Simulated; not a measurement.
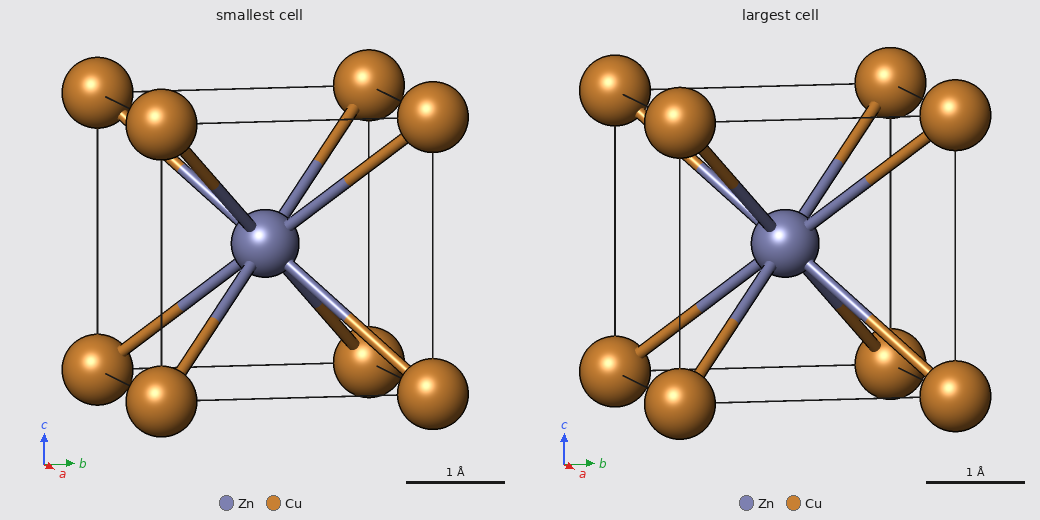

ZnCu, caesium chloride (CsCl, B2) type, space group Pm-3m (No. 221), relaxed (cell and atoms, zero pressure) with four choices of dispersion term on top of PBEsol; the smallest and the largest of the relaxed conventional cells are drawn to one scale (sticks follow a distance rule). The start was a structure as deposited in the Crystallography Open Database.

Alike in all runs: unnamed code; functional PBEsol; potentials built-in PAW; cutoff 420 eV; k mesh 9 × 9 × 9 on the run's cell of 2 atoms; occupations fermi-dirac, width 0.05 eV; no spin polarisation; no spin-orbit coupling. All runs are metallic.

| level | volume (Å³/atom) | a (Å) |
| --- | --- | --- |
| D3(BJ)-ATM | 11.92 | 2.878 |
| D3(BJ) | 11.78 | 2.867 |
| none | 12.32 | 2.910 |
| D4 | ? | ? |

> Fill in the row of D4.

Volume 12.04 Å³/atom; a 2.888 Å. That is between D3(BJ)-ATM and none in volume.

> Order the levels by the relaxed volume, smallest first.

D3(BJ) (11.78 Å³/atom), D3(BJ)-ATM (11.92 Å³/atom), D4 (12.04 Å³/atom), none (12.32 Å³/atom). Rows within a few tenths of a per cent can't be told apart.

Caveat: the plane-wave basis is chosen anew once the cell has moved, so the energies of steps on either side of that aren't comparable; pairwise dispersion terms can overbind metals strongly.

Cost: 4 timed runs behind this (inputs of 2 atoms) took 1.7 to 2 s of wall time each, on 2 threads of AMD EPYC 9R45 (Zen 5). Among them: PBEsol+D3(BJ) cell relaxation, 1.7 s; PBEsol cell relaxation, 1.7 s; PBEsol+D4 cell relaxation, 2 s. The times give a sense of scale, and aren't a controlled comparison. The hosts were shared with other jobs. The program was a development build.
